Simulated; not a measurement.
System: Zn₂SeS, space group R3m (No. 160).

Starting cell:
```yaml
crystal:
  lattice:
    - [1.94218, 1.12132, 6.35072]
    - [-1.94218, 1.12132, 6.35072]
    - [0.00000, -2.24263, 6.35072]
  atoms:
    - { symbol: Zn, position: [0.00392, 0.00392, 0.00392] }
    - { symbol: Zn, position: [0.49626, 0.49626, 0.49626] }
    - { symbol: Se, position: [0.62434, 0.62434, 0.62434] }
    - { symbol: S, position: [0.12548, 0.12548, 0.12548] }
```

Method: perturbation theory at the zone centre of a relaxed insulator, optical modes (intensities summed over a level), dielectric tensors and Born charges, a negative frequency is imaginary, spin-unpolarised plane waves. Level: PBEsol.

| setting | value |
| --- | --- |
| periodic directions | 3 |
| potentials | PAW |
| wave cutoff | 420 eV |
| k mesh | 6×6×6 |

Predict the infrared spectrum of the zone-centre phonons.

The strongest infrared line is at 266.0 cm⁻¹, followed by 221.2 (71 % of it), 301.3 (46 % of it) and 212.8 (41 % of it).

```
frequency (cm⁻¹)  degeneracy  infrared ((debye/Å)²/amu)
            60.5           2                      0.001
           185.9           1                      0.026
           212.8           1                       3.31
           221.2           2                       5.74
           266.0           2                       8.13
           301.3           1                       3.71
```

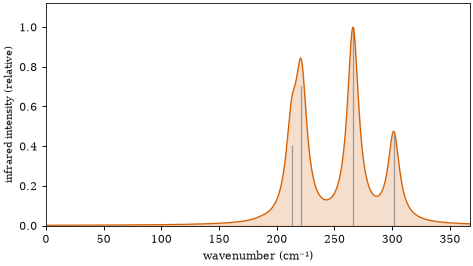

Lines are broadened by Lorentzians of 12 cm⁻¹ full width; the spectrum is scaled to its strongest line. These are zero-field (TO) frequencies; inactive modes don't show.

Keep in mind: response not fully shown to be converged on the k mesh.

Run time: the PBEsol phonon run behind this took 6.8 min (wall time) on 2 threads of Arm Neoverse N1, with a peak memory of 1.2 GiB. The command was `dft run input.yaml --threads 2 --pin off --max-ram 2211MiB --backend cpu --events-out ev --progress --plain --runs-dir out`. The host was shared, so the time is rough. The program was a development build.
